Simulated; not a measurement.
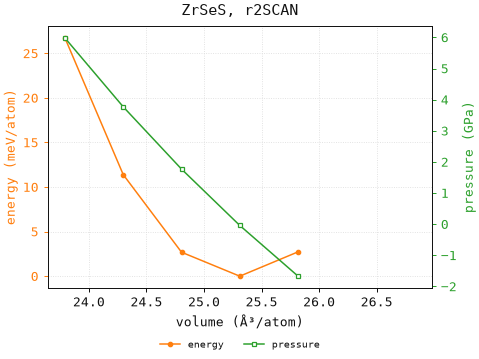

The picture above shows the energy and pressure against volume for ZrSeS, space group P3m1 (No. 156).

Starting cell:
```xyz
3
Lattice="3.7500 0.0000 0.0000 -1.8750 3.2476 0.0000 0.0000 0.0000 6.2348" Properties=species:S:1:pos:R:3 pbc="T T T"
Zr    0.0000    0.0000    0.0780
Se    1.8750    1.0825    4.6972
S     0.0000    2.1651    1.4596
```

How it was computed, with an electronic-structure code: plane-wave DFT, no spin polarisation; energies at scaled volumes of the given cell, shape and fractions fixed, counted from the fit's minimum, third-order Birch-Murnaghan fit. Level: r2SCAN.

- k mesh: 8×8×5
- occupations: Fermi–Dirac
- smearing width: 0.05 eV
- potentials: built-in PAW
- wave cutoff: 500 eV
- density cutoff: 2000 eV

The points at volume 26.32 Å³/atom and 26.83 Å³/atom are left out of the plot. What values does the calculation give there?

```csv
volume (Å³/atom),energy (meV/atom),pressure (GPa)
26.32,10.36,-3.14
26.83,22.42,-4.47
```

Note: shape and atomic fractions are frozen while scaling, which makes layered, chain and framework solids too stiff.

Cost: a run of the r2SCAN equation of state behind this (3 atoms in its input) took 57 s of wall time on one thread of Intel Xeon at 2.3 GHz. The host was shared, and the program was a development build.
